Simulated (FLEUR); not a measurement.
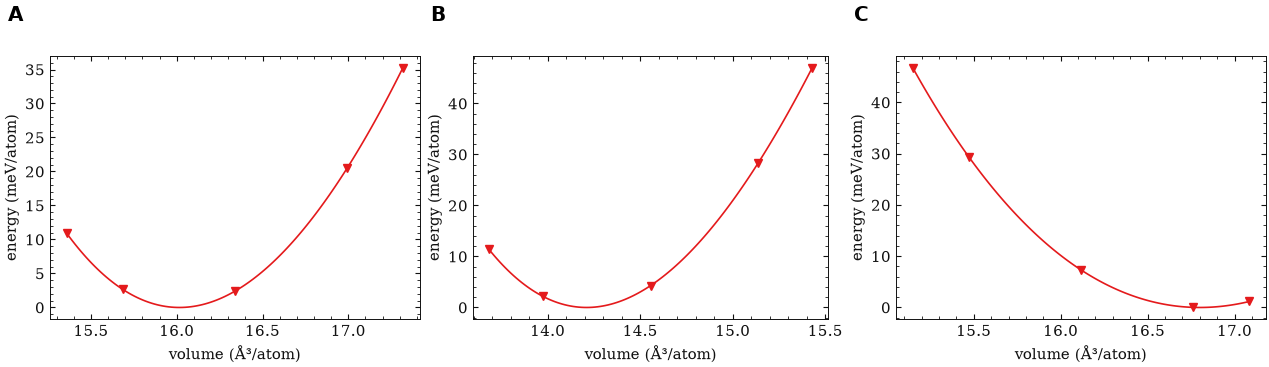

Each panel shows the energy against volume for one of these solids: Al, Im-3m (No. 229); CuAu, P4/mmm (No. 123); TiAl, P4/mmm (No. 123).

Method: all-electron LAPW DFT, no spin polarisation; energies at scaled volumes of the given cell, shape and fractions fixed, counted from the fit's minimum, third-order Birch-Murnaghan fit (FLEUR MaX-R8.1 (later development tree)). Level: SCAN.

Question: Match the panels to the solids.

Answer: A is TiAl (energy from 2.37 meV/atom to 35.25 meV/atom, V0 16.02 Å³/atom, B0 121 GPa); B is CuAu (energy from 2.19 meV/atom to 47.01 meV/atom, V0 14.21 Å³/atom, B0 172 GPa); C is Al (energy from 0.02 meV/atom to 46.75 meV/atom, V0 16.8 Å³/atom, B0 79.6 GPa).

For CuAu, limits of the calculation: spin-orbit coupling left out, heavy elements; the atomic fractions, and in a volume scan the shape, are frozen while scaling, which makes layered, chain and framework solids too stiff.

For TiAl, limits of the calculation: the atomic fractions, and in a volume scan the shape, are frozen while scaling, which makes layered, chain and framework solids too stiff.
